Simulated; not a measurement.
System: MnSb, space group Fm-3m (No. 225).

The given structure:
```
CELL_PARAMETERS angstrom
0.00000 2.79502 2.79502
2.79502 0.00000 2.79502
2.79502 2.79502 0.00000
ATOMIC_POSITIONS crystal
Mn 0.00000 0.00000 0.00000
Sb 0.50000 0.50000 0.50000
```

Input of one of the runs behind the figure:
```
crystal:
  lattice:
    - [0.0, 2.795016, 2.795016]
    - [2.795016, 0.0, 2.795016]
    - [5.590032, 5.590032, 0.0]
  atoms:
    - { symbol: Mn, position: [0.0, 0.0, 0.0], spin: 4.0 }
    - { symbol: Sb, position: [0.5, 0.5, 0.25] }
    - { symbol: Mn, position: [0.0, 0.0, 0.5], spin: -4.0 }
    - { symbol: Sb, position: [0.5, 0.5, 0.75] }
basis:
  ecutwfc: 420
kpoints:
  mp_grid: { grid: [14, 14, 7] }
hamiltonian:
  xc: pbe
scf:
  occupations: { method: gaussian, width: 0.1 }
  lower_state_search: "off"
output:
  forces: true
  stress: true
  eigenvalues: true
  populations: true
magnetization:
  spin_polarized: true
```

Command:
```bash
dft run input.yaml --threads 1 --pin off --max-ram 2560MiB --backend cpu --events-out ev --progress --plain --runs-dir out
```

Method: several magnetic starts of one crystal ranked at fixed atoms, signs over the magnetic atoms (u up, d down), a propagation vector with a half doubling the cell with reversed moments; plane-wave DFT of a periodic cell. Level: PBE.

cell charge 0 e; exact exchange fraction 0; potentials PAW default; wave cutoff 420 eV; k mesh 14x14x14; occupation rule Gaussian; occupation width 0.1 eV.

The k mesh is that of the cell as given; doubled cells use half as many points along the doubled vectors; key: 1 = non-magnetic; 2 = ferromagnetic; 3 = parallel large; 4 = antiferromagnetic doubled q=(0 0 1/2); 5 = antiferromagnetic doubled q=(0 1/2 1/2); 6 = parallel small.

Describe the result: the energy above the lowest of each magnetic start.

Among these starts the lowest are no. 2, no. 3 and no. 6, which are equal within what the calculation resolves; the next, no. 5, is 20 meV/atom higher. In rising order: no. 2 (0), no. 3 (0), no. 6 (0), no. 5 (20), no. 4 (139), no. 1 (780), in meV/atom. The largest site moment, in μB, is 0.000 for no. 1, 3.799 for no. 2, 3.799 for no. 3, 3.571 for no. 4, 3.692 for no. 5 and 3.799 for no. 6. The final order is non-magnetic for no. 1, ferromagnetic for no. 2, ferromagnetic for no. 3, antiferromagnetic for no. 4, antiferromagnetic for no. 5 and ferromagnetic for no. 6.

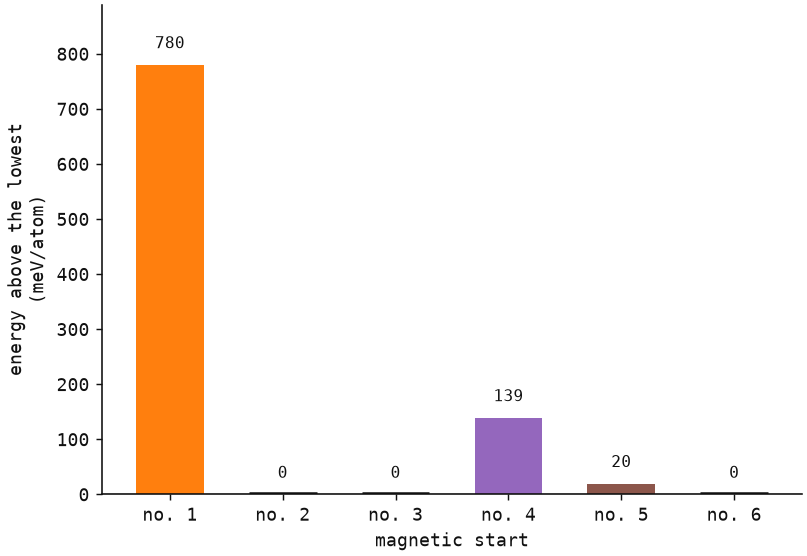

Run times: 6 timed runs behind this (PBE single point; inputs of 2 to 4 atoms) took 4.2 to 50 s of wall time each (median 15 s), on one thread of Arm Neoverse V2. The hosts were shared, so the times are rough. The program was a development build.
